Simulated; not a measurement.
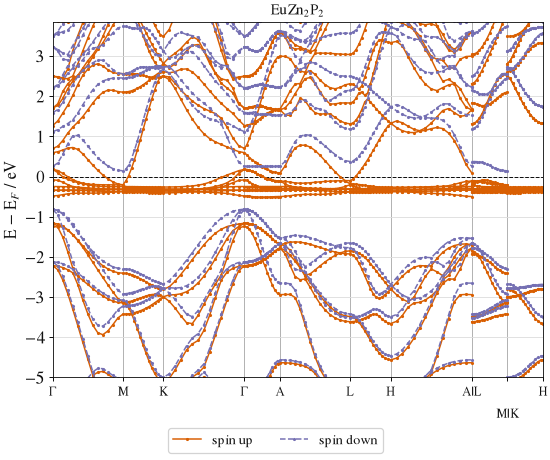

What does this figure show?

Band structure of EuZn₂P₂, space group P-3m1, 5 atoms in the cell (a = 4.064 Å, c = 6.911 Å (hexagonal axes)). Level of theory: RPBE, built-in PAW, collinear spin, ferromagnetic start, no spin-orbit coupling, 8×8×4 k mesh, 420 eV cutoff, Fermi-Dirac smearing of 0.05 eV. Energies are counted from the Fermi level.

A half-metal: spin-up bands cross the Fermi level, while the spin-down bands leave a gap of 0.96 eV along the path around it. The cell's moment is 7.0 μB, a whole number as a half-metal requires. At M the nearest levels lie 0.20 eV below and 0.14 eV above the Fermi level. 5 bands within 1.5 eV of the Fermi level are narrower than 0.3 eV along the path; they lie between −0.5 and −0.1 eV and signal localised states.

The run ends ferromagnetic, with 7.00 μB a cell. Without U or exact exchange the open f shell lies at the Fermi level, which spoils levels, moments and volumes. Spin-orbit coupling is left out, which matters for Eu. The magnetic state is the one that this start led to; another may lie lower. The PAW data sets were made with another functional. The cell is at 3 GPa in this functional. The cell is a database's computed one.

The RPBE band structure behind this (5 atoms in its input) took 23 s of wall time on 2 threads of Arm Neoverse V2, with a peak memory of 0.67 GiB. The command was `dft run input.yaml --threads 2 --pin off --max-ram 5120MiB --backend cpu --events-out ev --progress --plain --runs-dir out`. The host was shared with other jobs. The program was a development build.
